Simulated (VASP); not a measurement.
**HfTc: 7 runs along one coordinate**

System: HfTc (2 atoms in the cell).
Method: Kohn-Sham DFT of a periodic cell, PBE, VASP PAW PBE potentials, recommended, no spin polarisation (VASP 6.6.1).

The 7 runs differ only in the geometry, by an even scaling of the cell at fixed fractional positions. The structure derives from an entry of the Crystallography Open Database.

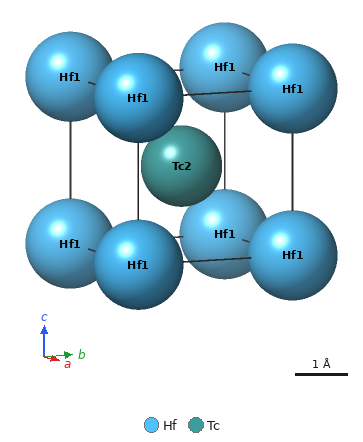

Figure 1. The structure of run 4 (spheres-only view of the cell of the calculation, seen slightly off an axis; atoms are numbered from 1 in the order of the input).

## INCAR of run 4
```
SYSTEM = HfTc
ALGO = Normal
EDIFF = 1E-7
ENCUT = 520
GGA = PE
ISIF = 2
ISMEAR = -1
LASPH = .True.
LCHARG = .False.
LREAL = .False.
LWAVE = .False.
NBANDS = 18
NELM = 80
PREC = Accurate
SIGMA = 0.05
```

## KPOINTS of run 4
```
k-points
0
Gamma
  8 8 8
  0 0 0
```

## POSCAR of run 4
```
HfTc
1.0
    3.2700000000      0.0000000000      0.0000000000
    0.0000000000      3.2700000000      0.0000000000
    0.0000000000      0.0000000000      3.2700000000
Hf Tc
1 1
Direct
    0.0000000000      0.0000000000      0.0000000000
    0.5000000000      0.5000000000      0.5000000000
```

Command:
```bash
cat potpaw_PBE.64/Hf_pv/POTCAR potpaw_PBE.64/Tc_pv/POTCAR > POTCAR
mpirun -np 1 vasp_std > vasp.out
```

Run 6 has the same physical settings and fractional positions; its lattice vectors (Å) are:
```
   3.313031    0.000000    0.000000
   0.000000    3.313031    0.000000
   0.000000    0.000000    3.313031
```

## Results, with one run withheld

```csv
run,volume per atom (Å³),"free energy per atom, from the lowest run given (meV)",pressure (GPa)
1,16.434,30.35,11.17
2,16.784,10.91,6.50
3,17.133,1.11,2.32
4,17.483,0.00,−1.44
5,17.833,6.66,−4.83
6,18.182,?,?
7,18.532,40.59,−10.73
```

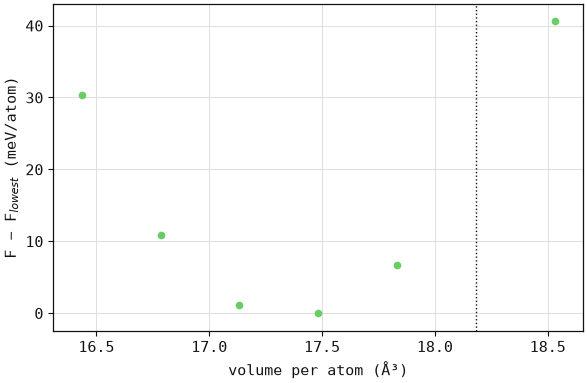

Figure 2. Free energy per atom of the runs given; the dotted line marks run 6.

What should run 6 give?

A cubic polynomial in V^(−2/3) (the Birch–Murnaghan form), fitted to the 6 runs given, misses them by at most 0.02 meV per atom. With x = V^(−2/3) − 0.14925 Å⁻², it reads F = −0.55374 + 142.04 x + 1.0113e+06 x² + 2.0567e+05 x³ (meV per atom). At run 6 it gives 20.42 meV per atom, and the run itself gives 20.42. The slope of the fit gives a pressure −dF/dV of −7.82 GPa there, and the run prints −7.92 GPa. The two needn't agree exactly: the fit is approximate, and the printed stress carries an error of its own. The fit has its minimum at 17.355 Å³ per atom, where V d²F/dV² gives 185 GPa: the bulk modulus at this level, since symmetry fixes the shape and the positions.

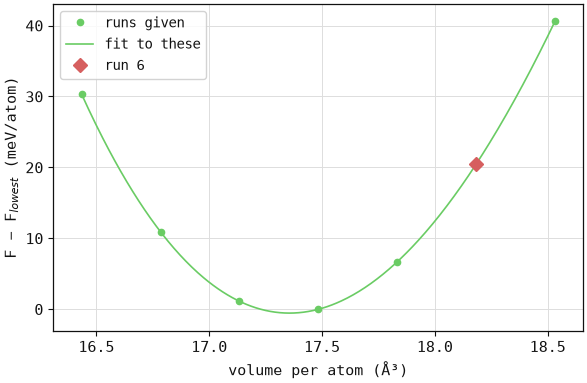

Figure 3. The fit and the withheld run.

## OSZICAR and lines of OUTCAR (run 6)
```
N       E                     dE             d eps       ncg     rms          rms(c)
DAV:   1     0.180404775128E+03    0.18040E+03   -0.13207E+04  1268   0.123E+03
DAV:   2    -0.175052728036E+02   -0.19791E+03   -0.19489E+03  1454   0.342E+02
DAV:   3    -0.219981630334E+02   -0.44929E+01   -0.44327E+01  1528   0.501E+01
DAV:   4    -0.220354056232E+02   -0.37243E-01   -0.37224E-01  1428   0.496E+00
DAV:   5    -0.220357777259E+02   -0.37210E-03   -0.37209E-03  1434   0.473E-01    0.577E+01
DAV:   6    -0.214018795864E+02    0.63390E+00   -0.24431E+00  1312   0.110E+01    0.278E+01
DAV:   7    -0.217349527939E+02   -0.33307E+00   -0.60153E+00  1344   0.104E+01    0.208E+01
DAV:   8    -0.211395047650E+02    0.59545E+00   -0.32151E+00  1330   0.928E+00    0.345E+00
DAV:   9    -0.211382915394E+02    0.12132E-02   -0.47680E-02  1354   0.156E+00    0.241E+00
DAV:  10    -0.211378253034E+02    0.46624E-03   -0.15552E-03  1412   0.256E-01    0.298E-01
DAV:  11    -0.211378295730E+02   -0.42695E-05   -0.73883E-05  1346   0.579E-02    0.375E-02
DAV:  12    -0.211378284281E+02    0.11449E-05   -0.87425E-06  1380   0.218E-02    0.136E-02
DAV:  13    -0.211378285776E+02   -0.14952E-06   -0.11091E-06  1498   0.687E-03    0.344E-03
DAV:  14    -0.211378283771E+02    0.20056E-06   -0.40818E-08   670   0.181E-03    0.257E-03
DAV:  15    -0.211378284441E+02   -0.67064E-07   -0.35765E-09   654   0.545E-04
   1 F= -.21137828E+02 E0= -.21128806E+02  d E =-.180448E-01
[... from OUTCAR:]
  free energy    TOTEN  =       -21.13782844 eV
  energy without entropy =      -21.11978361  energy(sigma->0) =      -21.12880603
 E-fermi :   7.3373     XC(G=0): -12.3356     alpha+bet :-15.3429
  free  energy   TOTEN  =       -21.1378284441 eV
  energy  without entropy=      -21.1197836095  energy(sigma->0) =      -21.12880603
```

Notes: Spin–orbit coupling is left out, which matters for Hf.

Wall times with 2 atoms in the input: PBE single point, 17 s; PBE equation of state (6 runs), 17 to 34 s each. They ran on one MPI rank of AMD EPYC 7R13 (Zen 3). This isn't a like-for-like benchmark. The hosts were shared, so the times are rough.
